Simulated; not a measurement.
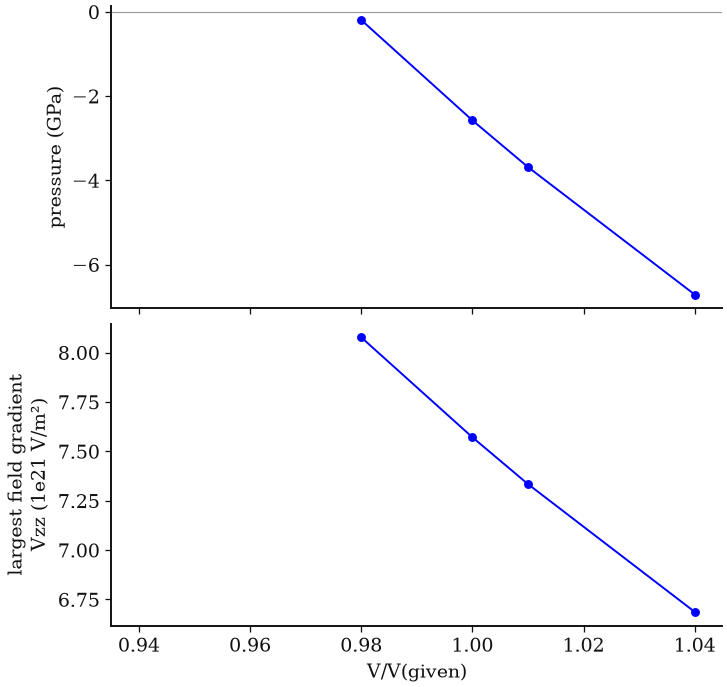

The picture above shows the pressure and largest field gradient Vzz against V/V(given) for ZrH, space group P4_2/mmc (No. 131).

Cell as given: a = 3.243 Å, b = 3.243 Å, c = 4.948 Å, α = 90.00°, β = 90.00°, γ = 90.00°; 4 atoms.

How it was computed, with an electronic-structure code: periodic Kohn-Sham DFT of a crystal at fixed atoms, scaled to the stated factor times the given cell; pressure positive in compression. Level: PBEsol.

```
       setting            value
        method  frozen-core PAW
    relativity           scalar
        k mesh            9×9×6
   occupations      Fermi–Dirac
smearing width          0.02 eV
   wave cutoff           420 eV
       PAW set           soft_2
```

V(given) is 13.01 Å³/atom.

The point at V/V(given) 0.94 is left out of the plot. What does the calculation give there?

```json
{"V/V(given)": "0.94", "pressure (GPa)": "5.3", "largest field gradient Vzz (1e21 V/m²)": "9.300"}
```

Keep in mind: PAW files made with PBE; no gap: field gradients move with the k mesh; shape and atomic fractions are frozen while scaling, which makes layered, chain and framework solids too stiff.

Cost: 5 timed runs behind this (inputs of 4 atoms) needed 5.3 to 53 s of wall time each (median 5.8 s), on one thread of Intel Xeon Platinum 8259CL (Skylake/Cascade Lake). Launch command: `dft run input.yaml --threads 1 --pin off --max-ram 4096MiB --backend cpu --events-out ev --progress --plain --runs-dir out`. The hosts were shared with other jobs. The program was a development build.
